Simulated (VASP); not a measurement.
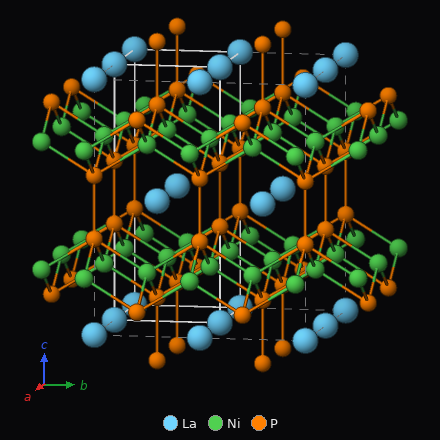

LaNi₂P₂ (space group I4/mmm, No. 139). Coordinates: an entry of the Crystallography Open Database, as set up for an electronic-structure calculation.

Bonds are taken as Ni–P below 2.6 Å and P–P below 2.7 Å; La is left out of the net, as the electropositive filling of the structure; no other contact counts. Simplification: prune 0- and 1-connected atoms, fold 2-connected ones into links.

### What kind of net remains, and which atoms are its nodes?

A binodal (4,5)-connected, three-periodic net: Ni is a 4-connected node; P is a 5-connected node, in the ratio 1:1.

### Does the net have a name?

It is the tcs net, known from the Cr-Si framework of the ThCr2Si2 type with its Si-Si bonds.

### Is the net interpenetrated?

It is a single net, without interpenetration.

### Give the first eight terms of the coordination sequence (nodes one, two, three … edges away).

Ni: 4, 12, 26, 40, 64, 98, 120, 160; P: 5, 12, 24, 44, 65, 90, 129, 164.

The simplified net, drawn on the atoms' positions. Nodes are coloured by element. Short stubs are edges that leave the cut-out.

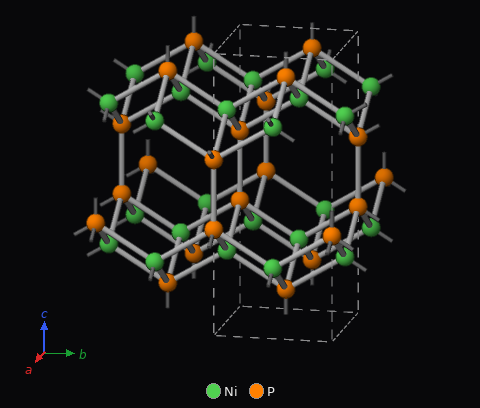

Run time: the PBE single point behind this (5 atoms in its input) took 9.4 min on one MPI rank of AMD EPYC 9R45 (Zen 5). Launch command: `mpirun -np 1 vasp_std > vasp.out`. The host was shared, so the time is rough.
